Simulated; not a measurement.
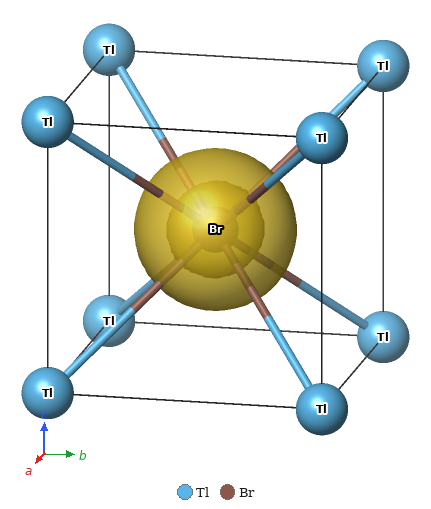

*TlBr. Isosurface of the electron localisation function at 0.8 (yellow), seen slightly off an axis. Core shells and regions of very low density are left out. Sticks mark near contacts.*

Space group Pm-3m.

The calculation used an electronic-structure code Kohn-Sham DFT of a periodic cell, PBEsol with D4, built-in PAW.

What do the ELF domains correspond to?

The surface consists of one region wrapped around Br (its valence shell), counted in one cell of 2 atoms. Regions shared between cells count once. Profiles from the grid: Tl–Br (3.44 Å): the ELF is about 0.10 at the midpoint: no shared electron pair shows on this line.

Metal or insulator at this level of theory?

It is gapped, with a Kohn–Sham gap of 2.2 eV on the k-point mesh (the band edges may lie off the mesh, which would make the gap smaller).

Timing: the PBEsol+D4 cell relaxation behind this (2 atoms in its input) took 5.8 s (wall time) on 2 threads of Intel Xeon at 2.5 GHz (Skylake/Cascade Lake), with a peak memory of 0.35 GiB. The host was shared with other jobs. The program was a development build.
